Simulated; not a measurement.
Input file:

```
crystal:
  lattice:
    - [0.0, 2.74365, 2.74365]
    - [2.74365, 0.0, 2.74365]
    - [2.74365, 2.74365, 0.0]
  atoms:
    - { symbol: "Y", position: [0.5, 0.5, 0.5] }
    - { symbol: S, position: [0.0, 0.0, 0.0] }
basis:
  ecutwfc: 420
kpoints:
  mp_grid: { grid: [14, 14, 14] }
hamiltonian:
  xc: pbe
scf:
  occupations: { method: gaussian, width: 0.1 }
output:
  forces: true
  stress: true
  eigenvalues: true
  write_density: true
  write_potential: true
  elf: true
  volumetric_format: npy
relax:
  adjacent_minimum: "off"
  f_tol: 0.005
  max_steps: 80
  cell: { stress_tol: 0.05 }
```

Command:

```sh
dft run input.yaml --threads 4 --pin off --max-ram 11264MiB --backend cpu --events-out ev --progress --plain --runs-dir out
```

Below, planes, directions and counts refer to the conventional cell (a = 5.53 Å, b = 5.53 Å, c = 5.53 Å, α = 90.00°, β = 90.00°, γ = 90.00°).

The fields are those of the relaxed geometry.

Space group Fm-3m; computed without spin polarisation.

Method: DFT PBE, scalar-relativistic, plane waves, PAW.

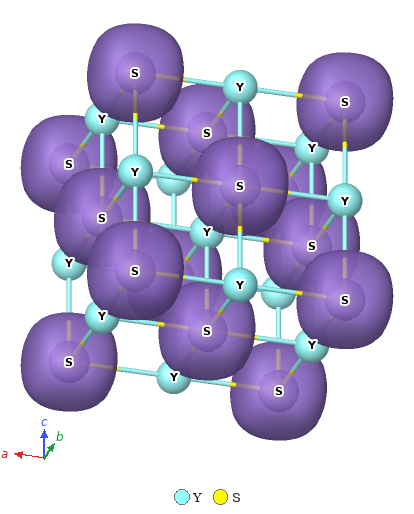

YS. Isosurface of the ELF at 0.65 (purple), seen at an oblique angle. Core shells and regions of very low density are left out. Sticks mark near contacts.

Q: Where are the electrons localised?

A: The ELF exceeds this value in four regions wrapped around S (the valence shell of each), counted in one cell of 8 atoms. Regions shared between cells count once. Profiles from the grid: Y–S (2.76 Å): the ELF peaks at about 0.85 in the valence shell of S, 0.8 Å from its nucleus, and is about 0.20 at the midpoint; no shared electron pair shows on this line.

Q: Does the calculation make it a metal, or give it a gap?

A: It has no gap at the Fermi level in this calculation.
